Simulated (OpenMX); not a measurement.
# Energy of NbRu along an even scaling of the cell

System: NbRu (Pm-3m, 2 atoms in the cell).
Method: Kohn-Sham DFT of a periodic cell, PBE, OpenMX 2013 PBE set, no spin polarisation (OpenMX 3.8.5).

The 7 runs differ only in the geometry, by an even scaling of the cell at fixed fractional positions. The structure derives from an entry of the Crystallography Open Database.

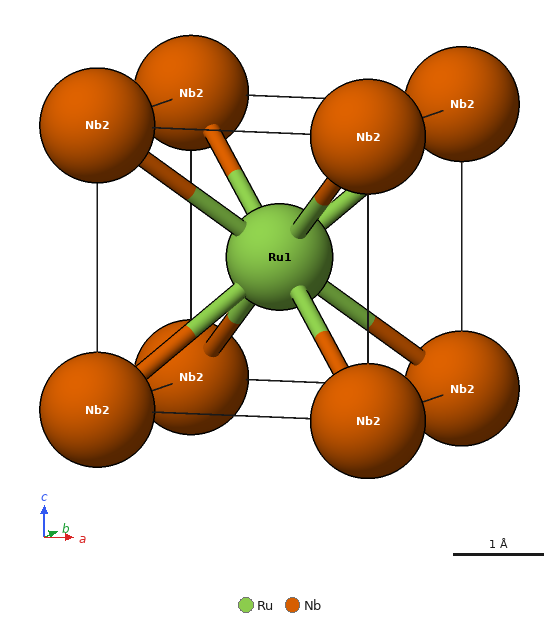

Figure 1. The structure of run 4 (ball-and-stick view of the cell of the calculation, seen slightly off an axis; atoms are numbered from 1 in the order of the input).

**Input of run 4**
```
System.CurrrentDirectory             ./
System.Name                          NbRu
DATA.PATH                            ./DFT_DATA13
level.of.stdout                      1
level.of.fileout                     1
Species.Number                       2
<Definition.of.Atomic.Species
  Ru  Ru7.0-s3p2d2           Ru_PBE13
  Nb  Nb7.0-s3p2d2           Nb_PBE13
Definition.of.Atomic.Species>

Atoms.Number                         2
Atoms.SpeciesAndCoordinates.Unit     FRAC
<Atoms.SpeciesAndCoordinates
    1  Ru    0.5000000000    0.5000000000    0.5000000000   7.000  7.000
    2  Nb    0.0000000000    0.0000000000    0.0000000000   6.500  6.500
Atoms.SpeciesAndCoordinates>

Atoms.UnitVectors.Unit               Ang
<Atoms.UnitVectors
     3.1840000000    0.0000000000    0.0000000000
     0.0000000000    3.1840000000    0.0000000000
     0.0000000000    0.0000000000    3.1840000000
Atoms.UnitVectors>

scf.XcType                           GGA-PBE
scf.SpinPolarization                 off
scf.ElectronicTemperature            580.226
scf.energycutoff                     400.0
scf.maxIter                          100
scf.EigenvalueSolver                 band
scf.Kgrid                            9 9 9
scf.Mixing.Type                      rmm-diisk
scf.Init.Mixing.Weight               0.05
scf.Min.Mixing.Weight                0.001
scf.Max.Mixing.Weight                0.3
scf.Mixing.History                   25
scf.Mixing.StartPulay                8
scf.criterion                        1.0e-8
scf.stress.tensor                    on
MD.Type                              nomd
```

Command:
```bash
openmx NbRu.dat -nt 1 > NbRu.std
```

Run 3 has the same physical settings and fractional positions; its lattice vectors (Å) are:
```
   3.162630    0.000000    0.000000
   0.000000    3.162630    0.000000
   0.000000    0.000000    3.162630
```

**Results, with one run withheld**

```csv
run,volume per atom (Å³),"free energy per atom, from the lowest run given (meV)"
1,15.171,63.98
2,15.494,30.55
3,15.817,?
4,16.139,0.00
5,16.462,0.45
6,16.785,9.89
7,17.108,27.46
```

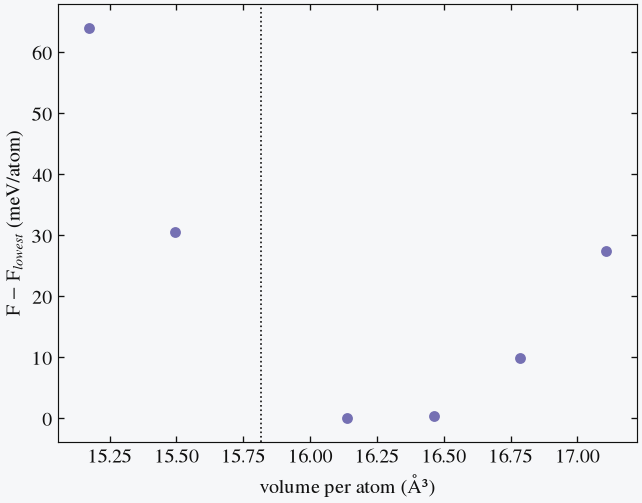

Figure 2. Free energy per atom of the runs given; the dotted line marks run 3.

Fit the runs given and predict run 3.

A cubic polynomial in V^(−2/3) (the Birch–Murnaghan form), fitted to the 6 runs given, misses them by at most 0.02 meV per atom. With x = V^(−2/3) − 0.15639 Å⁻², it reads F = −0.3503 + 1686.6 x + 1.1362e+06 x² + 1.7932e+06 x³ (meV per atom). At run 3 it gives 9.65 meV per atom, and the run itself gives 9.62. The fit has its minimum at 16.285 Å³ per atom, where V d²F/dV² gives 240 GPa: the bulk modulus at this level, since symmetry fixes the shape and the positions.

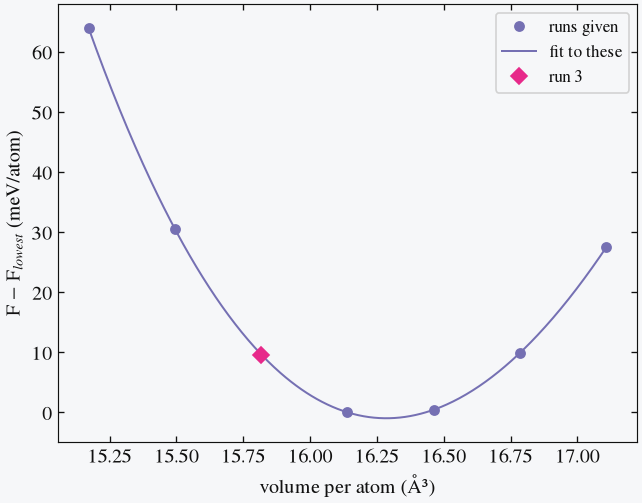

Figure 3. The fit and the withheld run.

**Some lines of the output (run 3)**
```
[...]
  Cell_Volume =    213.472413500263 (Bohr^3)
        Total energy (Hartree) at MD = 1
   kloop=0
   kloop=1
   kloop=364
```

Notes: With a small basis of atomic orbitals these values can differ much from converged plane-wave results.

Cost: 7 timed runs behind this (PBE single point; inputs of 2 atoms) needed 1.8 to 2.4 min of wall time each (median 2.1 min), on one thread of Arm Neoverse V1. The hosts were shared with other jobs.
